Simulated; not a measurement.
**Ti3SiC2: energies, forces and stress near the listed structure**

A set of self-consistent runs on Ti3SiC2 under other functionals, to map its energy surface near the listed cell.

Method: DFT PBEsol, scalar-relativistic, plane waves, PAW.

**1. The starting structure**

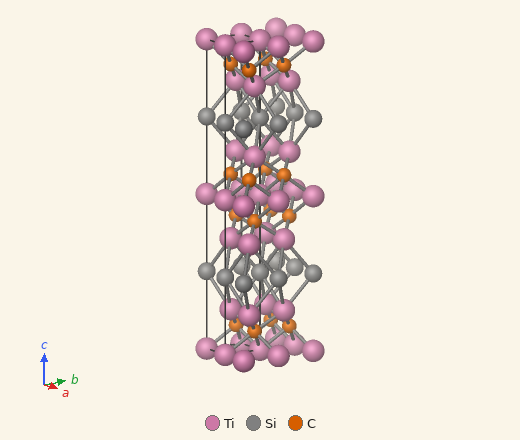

The starting structure, seen slightly off an axis (titanium pink, silicon grey, carbon orange). 2×2×1 cells are drawn. Atoms on the faces are drawn again on the opposite ones.

Coordinates:

```cif
data_structure
_symmetry_space_group_name_H-M 'P 1'
_symmetry_Int_Tables_number 1
_cell_length_a 3.0575
_cell_length_b 3.0575
_cell_length_c 17.6235
_cell_angle_alpha 90.000
_cell_angle_beta 90.000
_cell_angle_gamma 120.000
_cell_volume 142.68
loop_
_atom_site_label
_atom_site_type_symbol
_atom_site_fract_x
_atom_site_fract_y
_atom_site_fract_z
_atom_site_occupancy
Ti1 Ti 0.00000 0.00000 0.00000 1
Ti2 Ti 0.00000 0.00000 0.50000 1
Ti3 Ti 0.66667 0.33333 0.13550 1
Ti4 Ti 0.33333 0.66667 0.63550 1
Ti5 Ti 0.66667 0.33333 0.36450 1
Ti6 Ti 0.33333 0.66667 0.86450 1
Si1 Si 0.00000 0.00000 0.25000 1
Si2 Si 0.00000 0.00000 0.75000 1
C1 C 0.33333 0.66667 0.07220 1
C2 C 0.66667 0.33333 0.57220 1
C3 C 0.33333 0.66667 0.42780 1
C4 C 0.66667 0.33333 0.92780 1
```

The structure comes from the Crystallography Open Database.

**2. Probe: one point on a coarse mesh**

The input, input.yaml:

```yaml
crystal:
  lattice:
    - [3.0575, 0.0, 0.0]
    - [-1.52875, 2.6478726721, 0.0]
    - [0.0, 0.0, 17.6235]
  atoms:
    - { symbol: Ti, position: [0.0, 0.0, 0.0] }
    - { symbol: Ti, position: [0.0, 0.0, 0.5] }
    - { symbol: Ti, position: [0.6666666667, 0.3333333333, 0.1355] }
    - { symbol: Ti, position: [0.3333333333, 0.6666666667, 0.6355] }
    - { symbol: Ti, position: [0.6666666667, 0.3333333333, 0.3645] }
    - { symbol: Ti, position: [0.3333333333, 0.6666666667, 0.8645] }
    - { symbol: Si, position: [0.0, 0.0, 0.25] }
    - { symbol: Si, position: [0.0, 0.0, 0.75] }
    - { symbol: C, position: [0.3333333333, 0.6666666667, 0.0722] }
    - { symbol: C, position: [0.6666666667, 0.3333333333, 0.5722] }
    - { symbol: C, position: [0.3333333333, 0.6666666667, 0.4278] }
    - { symbol: C, position: [0.6666666667, 0.3333333333, 0.9278] }
basis:
  ecutwfc: 420
kpoints:
  mp_grid: { grid: [6, 6, 1] }
hamiltonian:
  xc: pbesol
scf:
  occupations: { method: gaussian, width: 0.1 }
output:
  forces: true
  stress: true
  eigenvalues: true
```

Launch:

```
dft run input.yaml --threads 4 --pin off --max-ram 11264MiB --backend cpu --events-out ev --progress --plain --runs-dir out
```

The log of the run, cut to the lines that bear on the results:

```text
Warning: RAYON_NUM_THREADS=4 ignored (pool sized by the plan → 4); use --threads N
[...]
Pseudopotentials: kind: paw
Pseudopotential: Ti, paw, valence charge 12, recommended cutoff 420 eV (normal), Ti.paw
Pseudopotential: Si, paw, valence charge 4, recommended cutoff 420 eV (normal), Si.paw
Pseudopotential: C, paw, valence charge 4, recommended cutoff 420 eV (normal), C.paw
Functional definition: PBEsol
[...]
Crystal: 12 atoms, lattice volume = 142.678 Å³
Basis set: ecut = 420 eV, 2795 PW (Γ), exchange–correlation on 48×48×240 points (8 copies of the dense FFT grid, shifted against one another)
Bands: 60, of which v1, the nominal top of the filled ones, is band 48 counted from 1 (47 counted from 0)
Symmetry: 24 space group operations
Space group: P63/mmc (ITA 194), of the structure as read, at distance tolerance 5.2e-5 Å
k-points: 7 of 36
[...]
SCF iter   1: F=—  HF=-17084.189044 eV  |F-HF|=—  |Δ(HF+E_count)|=         —  Δρ=6.92e-3  dr2=1.33e-1  ethr=1.77e-3  ⟨swp⟩=5.1  Hψ=1637  notcnv=0
[...]
SCF iter   7: F=-17084.158854 eV  HF=-17084.158854 eV  |F-HF|=6.38e-8  |Δ(HF+E_count)|=   2.78e-7  Δρ=5.83e-6  dr2=8.64e-8  ethr=1.04e-10  ⟨swp⟩=7.6  Hψ=1679  notcnv=0
[...]
SCF converged after 7 iterations
Free energy (F): -17084.158854 eV
[...]
E sigma→0 (E₀):  -17084.143582 eV
Entropy (-TS):   -0.030545 eV (-2.545 meV/atom)
Fermi energy:    13.629621 eV
[...]
--- Forces (eV/Å), atoms counted from 1 ---
  atom   1  Ti    -0.00000000     0.00000000    -0.00000000
  atom   2  Ti     0.00000000     0.00000000     0.00000000
  atom   3  Ti    -0.00000000    -0.00000000    -0.16154634
  atom   4  Ti    -0.00000000     0.00000000    -0.16154634
  atom   5  Ti    -0.00000000    -0.00000000     0.16154634
  atom   6  Ti    -0.00000000     0.00000000     0.16154634
  atom   7  Si     0.00000000     0.00000000     0.00000000
  atom   8  Si    -0.00000000    -0.00000000     0.00000000
[...]
--- Stress (GPa, compression-positive) ---
       -2.443719       0.000000       0.000000
        0.000000      -2.443719       0.000000
        0.000000       0.000000      -3.687975
  P = ⅓ Tr σ = -2.8585 GPa (-28.585 kbar)
--- Band table (eV; the first three rows and the last of 7) ---
[...]
```

Run time: 1.6 s. Hardware: 4 threads of Intel Xeon Platinum 8259CL at 2.50GHz (Skylake/Cascade Lake), shared host; peak memory 0.62 GiB.

The probe gives pressure -2.9 GPa, largest force 0.16 eV/Å, gap on this mesh none (metal). The gap decides the next run's mesh: 12×12×2 points.

**3. The listed cell as it stands**

Edit input.yaml of step 2 so:

```diff
@@ -21,3 +21,3 @@
 kpoints:
-  mp_grid: { grid: [6, 6, 1] }
+  mp_grid: { grid: [12, 12, 2] }
 hamiltonian:
@@ -30 +30,6 @@
   eigenvalues: true
+  populations: true
+  write_density: true
+  write_potential: true
+  elf: true
+  volumetric_format: npy
```

Launch:

```
dft run input.yaml --threads 4 --pin off --max-ram 11264MiB --backend cpu --events-out ev --progress --plain --runs-dir out
```

The log of the run, cut to the lines that bear on the results:

```text
Warning: RAYON_NUM_THREADS=4 ignored (pool sized by the plan → 4); use --threads N
[...]
[... 5 set-up lines as earlier in the session ...]
[...]
Crystal: 12 atoms, lattice volume = 142.678 Å³
Basis set: ecut = 420 eV, 2795 PW (Γ), exchange–correlation on 48×48×240 points (8 copies of the dense FFT grid, shifted against one another)
Bands: 60, of which v1, the nominal top of the filled ones, is band 48 counted from 1 (47 counted from 0)
[... 2 set-up lines as earlier in the session ...]
k-points: 38 of 288
[...]
  atom   3  Ti     0.00000000    -0.00000000    -0.29722178
  atom   4  Ti    -0.00000000     0.00000000    -0.29722178
  atom   5  Ti    -0.00000000    -0.00000000     0.29722178
  atom   6  Ti     0.00000000     0.00000000     0.29722178
  atom   7  Si    -0.00000000     0.00000000     0.00000000
  atom   8  Si    -0.00000000    -0.00000000     0.00000000
[...]
--- Stress (GPa, compression-positive) ---
       -2.989953       0.000000       0.000000
       -0.000000      -2.989953       0.000000
        0.000000       0.000000      -2.807028
  P = ⅓ Tr σ = -2.9290 GPa (-29.290 kbar)
--- Band table (eV; the first three rows and the last of 38) ---
[...]
--- Löwdin populations: 12 sites ---
  site symbol       q [e]
     0     Ti     11.2149
     1     Ti     11.2149
     2     Ti     11.3404
     3     Ti     11.3404
     4     Ti     11.3404
     5     Ti     11.3404
     6     Si      4.3258
     7     Si      4.3258
     8      C      4.7692
     9      C      4.7692
    10      C      4.7692
    11      C      4.7692
  spilling = 0.005005 (of n_electrons = 96.000000)
```

Run time: 7 s. Hardware: 4 threads of Intel Xeon Platinum 8259CL at 2.50GHz (Skylake/Cascade Lake), shared host; peak memory 0.75 GiB.

Per atom:

| atom | Löwdin electrons |
| --- | --- |
| Ti1 | 11.21 |
| Ti2 | 11.21 |
| Ti3 | 11.34 |
| Ti4 | 11.34 |
| Ti5 | 11.34 |
| Ti6 | 11.34 |
| Si7 | 4.33 |
| Si8 | 4.33 |
| C9 | 4.77 |
| C10 | 4.77 |
| C11 | 4.77 |
| C12 | 4.77 |

The Löwdin counts miss 0.48 of the 96 electrons, which the atomic orbitals do not span, so they are no charges.

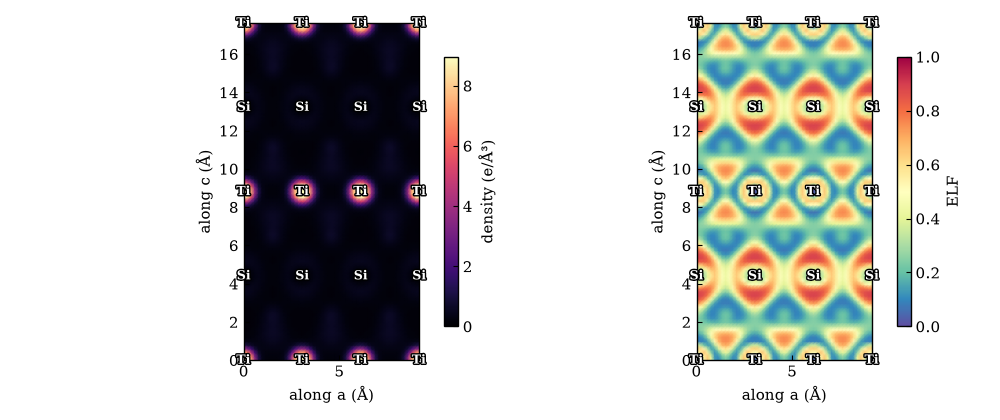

Density (left) and ELF (right) in the ac plane at y = 0.000 (fractional), which holds Ti and Si. Only atoms in the plane are labelled; the density scale stops at 8.96 e/Å³. Both are smooth PAW fields of the valence electrons: close to the nuclei they are not physical.

The highest ELF values outside the cores: 0.89 beside Si, off the lines to its neighbours, 0.9 Å from Si; 0.80 in the shell around C, 0.7 Å from C; 0.80 beside C, off the lines to its neighbours, 0.8 Å from C.

**4. Another functional, on a distorted cell: PBE**

The change: strain xx, yy, zz, yz, xz, xy = +1.3, +1.3, +2.8, +0.0, +0.0, +0.0 %; atoms moved by 0.25 Å root mean square, at most 0.39 Å.

The input, input.yaml:

```yaml
crystal:
  lattice:
    - [3.09792015, 0.0, 0.0]
    - [-1.548960075, 2.6828775488, 0.0]
    - [0.0, 0.0, 18.12083517]
  atoms:
    - { symbol: Ti, position: [0.0, 0.0, 0.0] }
    - { symbol: Ti, position: [0.0, 0.0, 0.5] }
    - { symbol: Ti, position: [0.6666666667, 0.3333333333, 0.1462984907] }
    - { symbol: Ti, position: [0.3333333333, 0.6666666667, 0.6462984907] }
    - { symbol: Ti, position: [0.6666666667, 0.3333333333, 0.3537015093] }
    - { symbol: Ti, position: [0.3333333333, 0.6666666667, 0.8537015093] }
    - { symbol: Si, position: [0.0, 0.0, 0.25] }
    - { symbol: Si, position: [0.0, 0.0, 0.75] }
    - { symbol: C, position: [0.3333333333, 0.6666666667, 0.0501299588] }
    - { symbol: C, position: [0.6666666667, 0.3333333333, 0.5501299588] }
    - { symbol: C, position: [0.3333333333, 0.6666666667, 0.4498700412] }
    - { symbol: C, position: [0.6666666667, 0.3333333333, 0.9498700412] }
basis:
  ecutwfc: 420
kpoints:
  mp_grid: { grid: [12, 12, 2] }
hamiltonian:
  xc: pbe
scf:
  occupations: { method: gaussian, width: 0.1 }
output:
  forces: true
  stress: true
  eigenvalues: true
```

Launch:

```
dft run input.yaml --threads 4 --pin off --max-ram 11264MiB --backend cpu --events-out ev --progress --plain --runs-dir out
```

The log of the run, cut to the lines that bear on the results:

```text
Warning: RAYON_NUM_THREADS=4 ignored (pool sized by the plan → 4); use --threads N
[...]
[... 4 set-up lines as earlier in the session ...]
Functional definition: PBE
[...]
Crystal: 12 atoms, lattice volume = 150.608 Å³
Basis set: ecut = 420 eV, 2929 PW (Γ), exchange–correlation on 48×48×250 points (8 copies of the dense FFT grid, shifted against one another)
Bands: 60, of which v1, the nominal top of the filled ones, is band 48 counted from 1 (47 counted from 0)
[... 1 set-up line as earlier in the session ...]
Space group: P63/mmc (ITA 194), of the structure as read, at distance tolerance 5.3e-5 Å
k-points: 38 of 288
[...]
SCF converged after 7 iterations
Free energy (F): -17275.391298 eV
[...]
E sigma→0 (E₀):  -17275.376029 eV
Entropy (-TS):   -0.030538 eV (-2.545 meV/atom)
Fermi energy:    12.762530 eV
[...]
--- Forces (eV/Å), atoms counted from 1 ---
  atom   1  Ti    -0.00000000     0.00000000     0.00000000
  atom   2  Ti    -0.00000000     0.00000000     0.00000000
  atom   3  Ti     0.00000000     0.00000000    -3.57567863
  atom   4  Ti     0.00000000    -0.00000000    -3.57567863
  atom   5  Ti     0.00000000     0.00000000     3.57567863
  atom   6  Ti     0.00000000    -0.00000000     3.57567863
  atom   7  Si    -0.00000000    -0.00000000     0.00000000
  atom   8  Si     0.00000000     0.00000000     0.00000000
[...]
--- Stress (GPa, compression-positive) ---
        6.471834       0.000000      -0.000000
       -0.000000       6.471834      -0.000000
       -0.000000      -0.000000      -7.502493
  P = ⅓ Tr σ = 1.8137 GPa (18.137 kbar)
--- Band table (eV; the first three rows and the last of 38) ---
[...]
```

Wall time 5.5 s (4 threads of Intel Xeon Platinum 8259CL at 2.50GHz (Skylake/Cascade Lake), shared host); peak memory 0.78 GiB.

**5. Variant: mixing.algorithm msr1, mixing.beta 0.5**

Edit input.yaml of step 4 so:

```diff
@@ -26,5 +26,6 @@
   occupations: { method: gaussian, width: 0.1 }
+  mixing: { algorithm: msr1, beta: 0.5 }
 output:
   forces: true
+  eigenvalues: true
   stress: true
-  eigenvalues: true
```

Launch:

```
dft run input.yaml --threads 4 --pin off --max-ram 11264MiB --backend cpu --events-out ev --progress --plain --runs-dir out
```

The log of the run:

```text
Warning: RAYON_NUM_THREADS=4 ignored (pool sized by the plan → 4); use --threads N
Engine: dft, x86_64-unknown-linux-gnu
[... 5 set-up lines as earlier in the session ...]
  parameter kappa = 0.804
  parameter beta = 0.06672455060314922
  exchange = pbe_x(kappa = kappa, mu = beta*pi^2/3)
  correlation = pbe_c(beta = beta)
Crystal: 12 atoms, lattice volume = 150.608 Å³
Basis set: ecut = 420 eV, 2929 PW (Γ), exchange–correlation on 48×48×250 points (8 copies of the dense FFT grid, shifted against one another)
Bands: 60, of which v1, the nominal top of the filled ones, is band 48 counted from 1 (47 counted from 0)
[... 2 set-up lines as earlier in the session ...]
k-points: 38 of 288
Non-local potential: Ti, projectors of the file, l = 0: 3, l = 1: 2, l = 2: 3, l = 3: 1
Non-local potential: Si, projectors of the file, l = 0: 2, l = 1: 2, l = 2: 2
Non-local potential: C, projectors of the file, l = 0: 2, l = 1: 2, l = 2: 1
PAW form: soft (Blöchl's): semilocal exchange-correlation on the pseudo side does not see the compensation charge
PAW one-centre angular grid: Ti, 590 points (default); XC on 64 Gauss nodes
PAW one-centre angular grid: Si, 110 points (default); XC on 64 Gauss nodes
PAW one-centre angular grid: C, 110 points (default); XC on 64 Gauss nodes
Initial density: superposition of atomic densities (neutral atoms: chi_scale 0, normalization atom), corrected by the library's trained network
Initial wavefunctions: pseudopotential atomic-orbital guess
Functional: x = pbe(κ = 0.804, μ = 0.2195149727645171), c = pbe(β = 0.06672455060314922)
SCF iter   1: F=—  HF=-17275.416490 eV  |F-HF|=—  |Δ(HF+E_count)|=         —  Δρ=7.11e-3  dr2=1.19e-1  ethr=1.77e-3  ⟨swp⟩=4.8  Hψ=8605  notcnv=0
preconditioner: auto → Kerker (q_TF=auto, 2.531 Å⁻¹)  [metal: Δε(μ)=0.046 eV  Ē_g=5.671 eV  σ=0.100 eV  W_gap=0.26  n_scr=44 (ndim 8)  ℏωp=21.0 eV  f_vac=0.000  D(μ)=5.62/eV (n_scr^D=56)]
SCF iter   2: F=—  HF=-17275.398717 eV  |F-HF|=—  |Δ(HF+E_count)|=   1.78e-2  Δρ=3.85e-3  dr2=3.81e-2  ethr=1.24e-4  ⟨swp⟩=2.0  Hψ=3221  notcnv=0  defer=40
SCF iter   3: F=—  HF=-17275.394169 eV  |F-HF|=—  |Δ(HF+E_count)|=   4.55e-3  Δρ=2.16e-3  dr2=1.39e-2  ethr=3.97e-5  ⟨swp⟩=2.1  Hψ=2537  notcnv=0  defer=40
SCF iter   4: F=—  HF=-17275.391521 eV  |F-HF|=—  |Δ(HF+E_count)|=   2.65e-3  Δρ=7.12e-4  dr2=1.45e-3  ethr=1.44e-5  ⟨swp⟩=2.0  Hψ=2849  notcnv=0  defer=40
SCF iter   5: F=—  HF=-17275.391333 eV  |F-HF|=—  |Δ(HF+E_count)|=   1.87e-4  Δρ=3.04e-4  dr2=1.41e-4  ethr=1.51e-6  ⟨swp⟩=2.0  Hψ=2727  notcnv=0  defer=40
SCF iter   6: F=—  HF=-17275.391313 eV  |F-HF|=—  |Δ(HF+E_count)|=   2.08e-5  Δρ=6.61e-5  dr2=8.19e-6  ethr=1.47e-7  ⟨swp⟩=2.0  Hψ=2862  notcnv=0  defer=40
SCF iter   7: F=—  HF=-17275.391298 eV  |F-HF|=—  |Δ(HF+E_count)|=   1.42e-5  Δρ=2.76e-5  dr2=1.74e-6  ethr=8.53e-9  ⟨swp⟩=2.2  Hψ=3125  notcnv=0  defer=4
SCF iter   8: F=-17275.391298 eV  HF=-17275.391298 eV  |F-HF|=1.69e-8  |Δ(HF+E_count)|=   1.87e-7  Δρ=4.15e-6  dr2=3.15e-8  ethr=1.04e-10  ⟨swp⟩=8.5  Hψ=9676  notcnv=0
SCF 1 converged in 8 iterations: F = -17275.391298 eV  dr2 = 3.15e-8
SCF converged after 8 iterations
Free energy (F): -17275.391298 eV
Harris-Foulkes:  -17275.391298 eV  (|F-HF|=1.69e-8)
Internal energy: -17275.360760 eV  (E = F + TS)
E sigma→0 (E₀):  -17275.376029 eV
Entropy (-TS):   -0.030538 eV (-2.545 meV/atom)
Fermi energy:    12.762516 eV
--- Per-component energies (eV) ---
  E_band       = -829.813076
  E_kinetic    = 2072.070621
  E_local      = -6508.338339  (includes V_loc(G=0)·N_el)
  E_nonlocal   = 200.918813
  E_hartree    = 2763.475831
  E_xc         = -893.769343
  E_vxc        = -1072.094578  (∫ρ·V_xc dr)
  E_paw        = -7702.650508  (= ΣΔE_a)
  E_vpaw       = -1049.323489  (= ΣTr[D̂ρ^β])
  E_aug_tail   = 0.000806  (compensation charges beyond the density's cutoff)
  E_ewald      = -7207.068640
  E_smearing   = -0.030538  (= −TS)
  E_closure    = 0.000000  (closes the sum)
  Σ components = -17275.391298   (vs F -17275.391298, Δ=0.00e0)
--- Forces (eV/Å), atoms counted from 1 ---
  atom   1  Ti    -0.00000000     0.00000000     0.00000000
  atom   2  Ti    -0.00000000     0.00000000     0.00000000
  atom   3  Ti     0.00000000     0.00000000    -3.57561377
  atom   4  Ti    -0.00000000    -0.00000000    -3.57561377
  atom   5  Ti     0.00000000     0.00000000     3.57561377
  atom   6  Ti     0.00000000    -0.00000000     3.57561377
  atom   7  Si    -0.00000000    -0.00000000     0.00000000
  atom   8  Si     0.00000000     0.00000000     0.00000000
  atom   9  C      0.00000000     0.00000000     6.56569748
  atom  10  C      0.00000000    -0.00000000     6.56569748
  atom  11  C      0.00000000     0.00000000    -6.56569748
  atom  12  C     -0.00000000    -0.00000000    -6.56569748
  max |Σ_I F_I| component: 8.88e-16 eV/Å
--- Stress (GPa, compression-positive) ---
        6.471785      -0.000000       0.000000
        0.000000       6.471785       0.000000
        0.000000       0.000000      -7.502576
  P = ⅓ Tr σ = 1.8137 GPa (18.137 kbar)
--- Band table (eV; the first three rows and the last of 38) ---
  k-point 0: bands = ["-44.0846", "-44.0844", "-44.0835", "-44.0833", "-43.1160", "-43.1160", "-20.4112", "-20.3979", "-20.3892", "-20.3755", "-20.1641", "-20.1641", "-20.1640", "-20.1640", "-20.1630", "-20.1630", "-20.1629", "-20.1629", "-19.4536", "-19.4532", "-19.3424", "-19.3424", "-19.3424", "-19.3424", "0.3799", "0.4139", "2.3540", "2.6159", "3.6298", "4.0417", "7.0820", "8.0504", "8.5954", "9.3849", "9.3849", "9.3869", "9.3869", "10.1542", "10.9129", "11.9751", "12.8914", "12.8914", "13.0567", "13.0567", "13.2199", "13.3938", "13.3938", "13.4830", "13.5825", "13.5825", "13.9353", "14.0056", "14.1166", "14.1166", "14.2137", "14.2137", "14.4243", "14.4243", "14.4489", "14.4489"]
  k-point 1: bands = ["-44.0845", "-44.0845", "-44.0834", "-44.0834", "-43.1160", "-43.1160", "-20.4065", "-20.4065", "-20.3805", "-20.3805", "-20.1640", "-20.1640", "-20.1640", "-20.1640", "-20.1629", "-20.1629", "-20.1629", "-20.1629", "-19.4534", "-19.4534", "-19.3424", "-19.3424", "-19.3424", "-19.3424", "0.3965", "0.3965", "2.4699", "2.4699", "3.8455", "3.8455", "7.4333", "7.4333", "9.3859", "9.3859", "9.3859", "9.3859", "9.3906", "9.3906", "11.5475", "11.5475", "12.9590", "12.9590", "12.9590", "12.9590", "13.3677", "13.3677", "13.5029", "13.5029", "13.5029", "13.5029", "13.9725", "13.9725", "14.1774", "14.1774", "14.1774", "14.1774", "14.4163", "14.4163", "14.4163", "14.4163"]
  k-point 2: bands = ["-44.0820", "-44.0819", "-44.0810", "-44.0808", "-43.1126", "-43.1126", "-20.4069", "-20.3947", "-20.3852", "-20.3726", "-20.1838", "-20.1835", "-20.1826", "-20.1823", "-20.1686", "-20.1685", "-20.1675", "-20.1673", "-19.4493", "-19.4489", "-19.3734", "-19.3734", "-19.3492", "-19.3492", "0.5215", "0.5540", "2.4805", "2.7426", "3.6405", "4.0258", "7.2382", "8.1612", "8.4824", "9.1703", "9.4542", "9.4738", "9.4759", "10.1563", "11.0967", "12.0048", "12.6091", "12.7069", "12.8514", "12.9789", "12.9862", "13.0232", "13.4252", "13.4729", "13.5709", "13.6173", "13.6919", "13.7846", "13.9929", "14.0797", "14.0907", "14.2064", "14.2922", "14.4890", "14.6492", "14.8545"]
  k-point 37: bands = ["-44.0417", "-44.0417", "-44.0409", "-44.0409", "-43.0573", "-43.0573", "-20.3668", "-20.3668", "-20.3624", "-20.3624", "-20.3622", "-20.3622", "-20.3603", "-20.3603", "-20.3415", "-20.3415", "-20.3251", "-20.3251", "-19.6513", "-19.6513", "-19.6512", "-19.6512", "-19.3824", "-19.3824", "3.5187", "3.5187", "3.5190", "3.5190", "6.7937", "6.7937", "8.5064", "8.5064", "8.6539", "8.6539", "9.1672", "9.1672", "9.2815", "9.2815", "9.7506", "9.7506", "10.6430", "10.6430", "11.0257", "11.0257", "11.0323", "11.0323", "11.0856", "11.0856", "12.6982", "12.6982", "13.7305", "13.7305", "14.8916", "14.8916", "14.9068", "14.9068", "15.0882", "15.0882", "15.5598", "15.5598"]
```

It took 5.8 s on 4 threads of Intel Xeon Platinum 8259CL at 2.50GHz (Skylake/Cascade Lake), shared host; peak memory 0.76 GiB.

| run | ending | energy change | pressure (GPa) | gap (eV) | force (eV/Å) | cycles | time |
| --- | --- | --- | --- | --- | --- | --- | --- |
| step 4 | converged | 0 | 1.8 | 0.00 | 6.57 | 7 | 5.5 s |
| variant | converged | 0.0 meV/atom | 1.8 | 0.00 | 6.57 | 8 | 5.8 s |

With the changed mixing the energy agrees within 0.5 meV/atom. Cost: 8 SCF cycles against 7.

**6. All points side by side**

```
step                                          case  energy (meV/atom)  pressure (GPa)  largest force (eV/Å)  gap on the mesh (eV)
                                       listed cell                  0            -2.9                  0.30                  0.00
   4  another functional, on a distorted cell: PBE                n/a             1.8                  6.57                  0.00
```

Energies are counted from the listed cell, with the smearing taken to zero. Other atoms or functionals have another zero of energy (n/a). A gap of 0.00 means a metal on the mesh.

At the listed geometry the pressure is -2.9 GPa and the largest force 0.30 eV/Å: not this functional's equilibrium.
